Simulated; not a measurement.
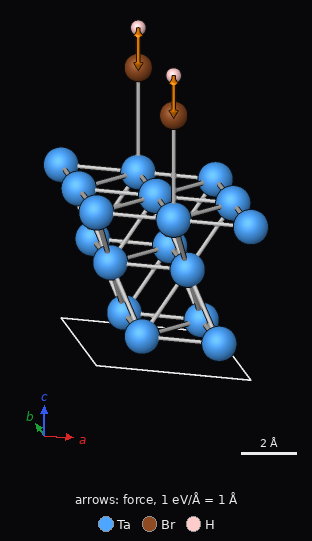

Starting geometry of a slab of composition Ta₁₂HBr (cut from the Fm-3m phase) with the computed forces as orange arrows. Style: ball-and-stick. Shown: the cell of the calculation, outlined in the plane, without the vacuum, slightly off an axis.

Case: 1 HBr a cell, upright, over a top Ta site. The slab is the (1 1 1) face of Ta with HBr on it. 4 atoms are held fixed.

The calculation used an electronic-structure code, DFT PBE+D3(BJ), scalar-relativistic, plane waves, PAW. Settings: plane-wave cutoff 420 eV; k-point mesh 4 × 4 × 1; occupations gaussian; smearing width 0.1 eV; no spin polarisation; dipole correction; atoms relaxed in a fixed cell; force threshold 0.04 eV/Å; at most 100 steps.

Q: What follows when this structure is relaxed?

A: It isn't relaxed: the largest force vector, on the H atom, is 1.67 eV/Å. The final displacements have little in common with the starting forces (cosine between the two patterns 0.13). The largest move is that of the H atom, 0.53 Å along the normal (−c). Largest moves by element: H 0.53 Å, Br 0.45 Å, Ta 0.02 Å. The cell stays as it was. Some distances before and after: Br–Ta 4.000 → 3.576 Å, Br–H 1.529 → 1.445 Å, Ta–Ta 2.976 → 2.960 Å, Ta–Ta 2.976 → 2.981 Å. The energy falls by 0.113 eV per cell of the calculation in 4 accepted moves (5 points after the start). Largest force component: 1.7 eV/Å at the start, 0.0081 eV/Å at the end. 1 step only repeated the SCF at the same geometry.

Limits of the set-up: the periodic images lie only 5.9 Å apart, so the values are limited by the cell's size.

Cost: the PBE+D3(BJ) relaxation behind this (14 atoms in its input) took 37 s (wall time) on 4 threads of Intel Xeon Platinum 8488C (Sapphire Rapids), with a peak memory of 1.5 GiB. Launch command: `dft run input.yaml --threads 4 --pin off --max-ram 10240MiB --backend cpu --events-out ev --progress --plain --runs-dir out`. The host was shared, and the program was a development build.
